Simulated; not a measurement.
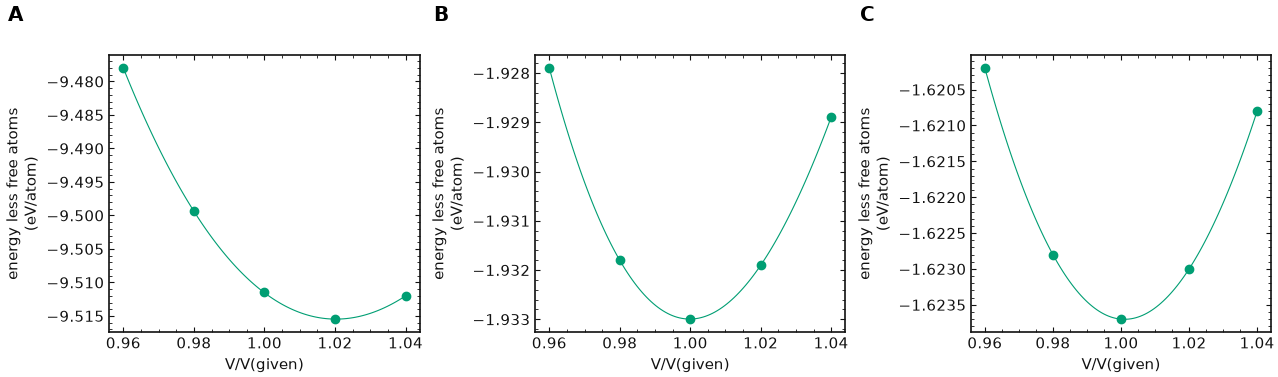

Each panel shows the energy less free atoms against V/V(given) for one of these solids: Ag, Fd-3m (No. 227), 30.0 Å³/atom; HfN, Fm-3m (No. 225), 11.5 Å³/atom; Sr, P6_3/mmc (No. 194), 55.2 Å³/atom.

Calculation: periodic Kohn-Sham DFT of a crystal at fixed atoms, scaled to the stated factor times the given cell; pressure positive in compression, energy less spherical unpolarised free atoms. Level: PBE.

> Which panel belongs to which solid?

A is HfN (energy less free atoms from −9.5155 eV/atom to −9.4780 eV/atom, V0 11.76 Å³/atom, B0 261 GPa); B is Ag (energy less free atoms from −1.9330 eV/atom to −1.9279 eV/atom, V0 30.03 Å³/atom, B0 30.4 GPa); C is Sr (energy less free atoms from −1.6237 eV/atom to −1.6202 eV/atom, V0 55.3 Å³/atom, B0 11.6 GPa).

For HfN, limits of the calculation: no spin-orbit coupling on heavy atoms.

For Sr, limits of the calculation: shape and atomic fractions are frozen while scaling, which makes layered, chain and framework solids too stiff.

Run times: 14 timed runs behind this (inputs of 2 atoms) needed 6.8 to 48 s of wall time each (median 11 s), on one thread (processor not recorded). The program was a development build.
